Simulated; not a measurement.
MnSe

The calculation's input:

```
crystal:
  lattice:
    - [0.0, 2.5786411993, 2.5786411993]
    - [2.5786411993, 0.0, 2.5786411993]
    - [2.5786411993, 2.5786411993, 0.0]
  atoms:
    - { symbol: Mn, position: [0.0, 0.0, 0.0], spin: 4.6 }
    - { symbol: Se, position: [0.5, 0.5, 0.5], spin: 0.11 }
basis:
  ecutwfc: 420
kpoints:
  mp_grid: { grid: [14, 14, 14] }
hamiltonian:
  xc: pbe
scf:
  occupations: { method: gaussian, width: 0.1 }
output:
  forces: true
  stress: true
  eigenvalues: true
  populations: true
  write_density: true
  write_potential: true
  elf: true
  volumetric_format: npy
magnetization:
  spin_polarized: true
```

Launched as:

```sh
dft run input.yaml --threads 1 --pin off --max-ram 2560MiB --backend cpu --events-out ev --progress --plain --runs-dir out
```

Below, planes, directions and counts refer to the conventional cell (a = 5.16 Å, b = 5.16 Å, c = 5.16 Å, α = 90.00°, β = 90.00°, γ = 90.00°).

Space group Fm-3m; changed on purpose from its base cell (volume × 0.88); computed pressure about 9 GPa in this cell; spin-polarised.

These are results of DFT PBE, scalar-relativistic, plane waves, PAW, not measurements.

What can the converged valence pseudo-density, electron localisation function and spin density tell about the bonding?

Mn–Se (2.58 Å): ρ at the midpoint is about 0.36 e/Å³; the ELF is about 0.45 at the midpoint.
The largest spin moments sit on Mn: +3.9 μB (×4) in one cell of 8 atoms, with smaller moments on Se (up to +0.08 μB): parallel main moments, as the calculation's own cell holds one site of this kind. The cell of the calculation (2 atoms) carries 4.3 μB of net spin moment.

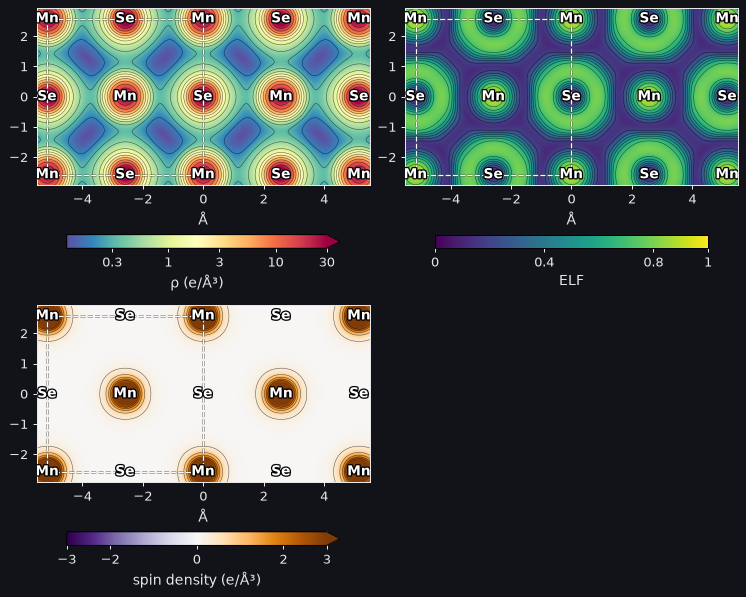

Computed valence pseudo-density, electron localisation function and spin density on the (001) plane of the conventional cell, in this order. 

The density is the valence pseudo-density of a PAW calculation; it isn't the true density close to the nuclei.

A run of the PBE single point behind this (2 atoms in its input) needed 14 s on one thread of Arm Neoverse V1. The host was shared, and the program was a development build.
